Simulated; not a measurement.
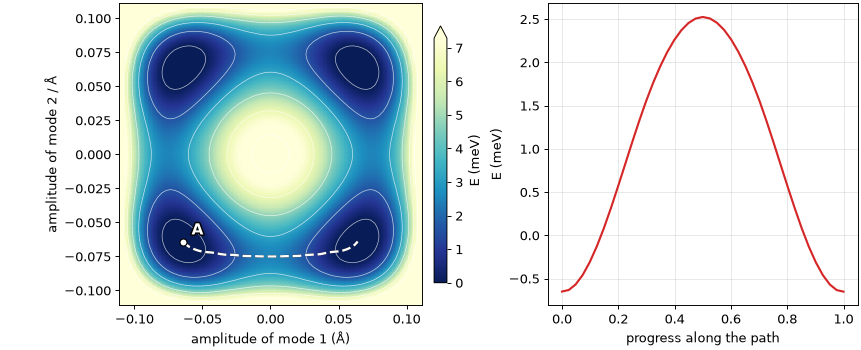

BaTiO3 (Pm-3m, No. 221; 5 atoms in the cell). The energy is mapped over two normal modes frozen in (zone-centre modes of the 5-atom cell of this scan). The first coordinate is: amplitude of mode 1 (167i cm⁻¹), largest displacement; the second: amplitude of mode 2 (167i cm⁻¹), largest displacement. Nothing is relaxed (the cell and all other modes fixed). Grid: 9 × 9 points; 15 points were computed and 66 follow by symmetry. Points are written as (first, second). Energies: meV per cell, counted from the lowest grid point. These are results of DFT PBE+U, scalar-relativistic, plane waves, PAW, not measurements. Settings: cutoff 520 eV, k-mesh 8×8×8, gaussian smearing 0.05 eV, U_eff Ti 4 eV, no spin polarisation.

In the figure: a smooth colour map with a few white contour lines, a line along the lowest path, one colour for all values above the top of the scale, the energy along the path at the right, the start A. Between grid points the surface is interpolated.

Q: Describe the path and its barrier.

A: The easiest path leads from the well at about (−0.06 Å, −0.06 Å) to a well of about the same depth at about (0.06 Å, −0.06 Å). Its highest point lies about 3.2 meV above the bottom of the first well on the interpolated surface, at about (0.00 Å, −0.08 Å). This is the barrier on the constrained surface; relaxing the other coordinates would change it.

PAW datasets: the set soft_1.

Timing: the run behind this (5 atoms in its input) took 8.8 min of wall time on 2 threads of Arm Neoverse N1. The command was `dft run input.yaml --threads 2 --pin off --max-ram 4096MiB --backend cpu --events-out ev --progress --plain --runs-dir out`. The host was shared with other jobs. The program was a development build.
